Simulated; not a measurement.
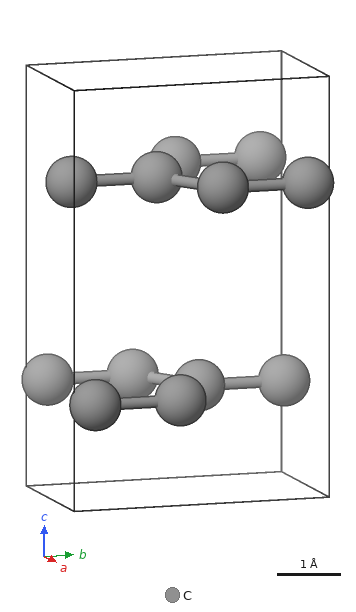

This is solid C. A ball-and-stick model of the conventional cell (2 times the calculation's cell), seen slightly off an axis. Lengths and directions refer to the drawn axes.

The calculation used an electronic-structure code, DFT PBE+D3(BJ), scalar-relativistic, plane waves, PAW. Settings: plane-wave cutoff 420 eV; k-point mesh 18 × 18 × 6; occupations gaussian; smearing width 0.1 eV; no spin polarisation.

The variant: The volume is changed by +6.0 %. The cell's shape and the atoms are relaxed at that volume.

Q: What does the calculation give for the changed structure?

A: It costs 2.5 meV per atom. The pressure goes from 0.0 to −1.3 GPa. Both are metals. The volume changes by +6.0 %, with a 2.466 → 2.468 Å (+0.1 %), b 4.268 → 4.274 Å (+0.1 %), c 6.799 → 7.190 Å (+5.7 %). No atom moves by more than 0.005 Å relative to the cell. The space group stays Fmmm (No. 69).

The changed structure in the same view:

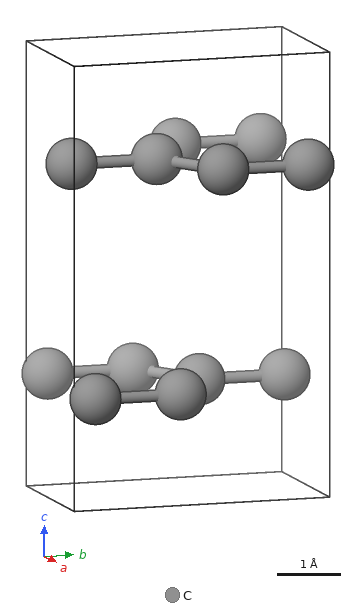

Wall time of the runs with 4 atoms in the input: PBE+D3(BJ) fixed-volume relaxation, 67 s on one thread of AMD EPYC (Zen 3); PBE+D3(BJ) cell relaxation, 3.3 min on one thread of Arm Neoverse V1. The times give a sense of scale, and aren't a controlled comparison. The hosts were shared with other jobs. The program was a development build.
